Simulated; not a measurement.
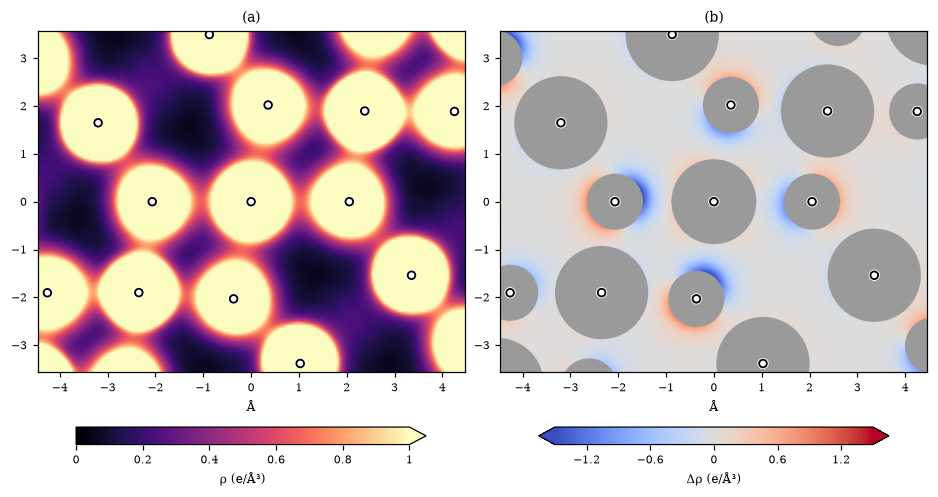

A point defect in TiO2, in a 48-site supercell (relaxed): (a) valence pseudo-density and (b) its difference from the perfect crystal, on a plane through the defect site (centre) and two of its neighbours; periodic copies of the defect may show near the edges. Circles mark nuclei; grey discs cover the cores in (b).

Host space group Imma; k mesh 2×2×2, Gaussian smearing of 0.05 eV; spin-polarised. The host cell comes from a database of computed structures, not from a measurement. Periodic copies of the defect are only 6.6 Å apart, so its states may overlap. The defect started at one place with small seeded moments; other sites and spin states weren't tried.

Method: DFT PBE, scalar-relativistic, plane waves, PAW.

> Which defect is it: interstitial H, a titanium vacancy or Sn on a titanium site?

Sn on a titanium site: the site holds an atom whose density differs from that of its host twins. Counted by group, the number of valence electrons is unchanged (the map also holds the semicore shells that the PAW files keep).

Run times: 3 timed runs behind this (inputs of 48 atoms) needed 13 s to 7.8 min of wall time each, on 4 threads of Arm Neoverse V2. Launch command: `dft run input.yaml --threads 4 --pin off --max-ram 10240MiB --backend cpu --events-out ev --progress --plain --runs-dir out`. The machines were shared, and the program was a development build.
